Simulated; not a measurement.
System: CdI2-type MnO2, space group P-3m1 (No. 164), 3 atoms in the cell.

```
Mn O
1.0
     2.85658    0.00000    0.00000
    -1.42829    2.47387    0.00000
     0.00000    0.00000    4.60137
Mn O
1 2
Direct
  0.00000 0.00000 0.50000
  0.33333 0.66667 0.70629
  0.66667 0.33333 0.29371
```

r2SCAN, all-electron LAPW, collinear spin, ferromagnetic start, no spin-orbit coupling, 11×11×6 k mesh, Fermi-Dirac smearing of 0.05 eV.

Predict the main features of the band structure and density of states. The path is Γ–M–K–Γ–A–L–H–A.

A semiconductor. The gap along this path is 1.94 eV and indirect, from the valence-band top between A and L to the conduction-band bottom at A; the smallest direct gap within one spin is 2.56 eV, at Γ. The top filled level has spin up and the bottom empty one spin down. The two spin channels differ: the cell has a net moment of 3.0 μB, with spin up in the majority.

The run ends ferromagnetic, with 3.00 μB a cell. A cell with one magnetic atom can't hold antiferromagnetic order, which such compounds often take. LDA, GGA and most meta-GGA functionals understate gaps. Most measured crystals of this composition in the Crystallography Open Database have another space group (No. 136).

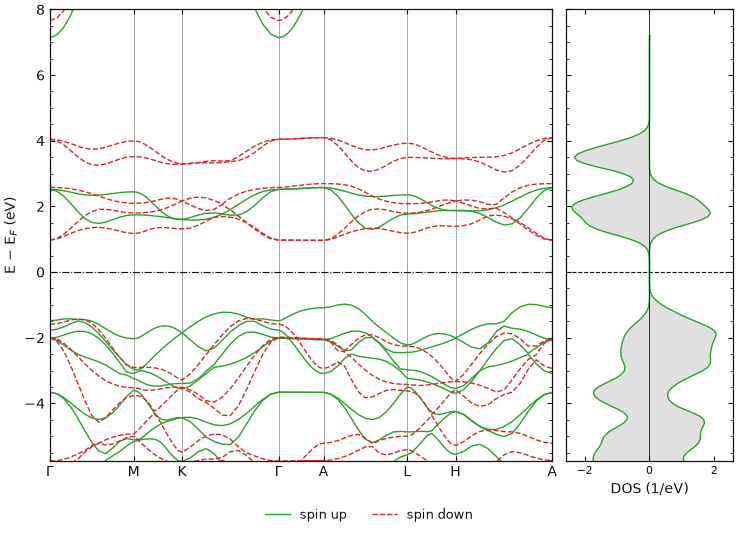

Band structure and density of states. Energies are counted from the Fermi level. The path runs straight from each named point to the next. Spin-down states are drawn negative. The DOS curve is built from the levels of the k mesh with Gaussians 0.55 eV wide, which also blur the band edges; ripples of that width can come from the mesh.

The r2SCAN band structure behind this (3 atoms in its input) took 37 s on 4 threads of Arm Neoverse V1, with a peak memory of 0.8 GiB. The command was `dft run input.yaml --threads 4 --pin off --max-ram 12288MiB --backend cpu --events-out ev --progress --plain --runs-dir out`. The host was shared, so the time is rough. The program was a development build.
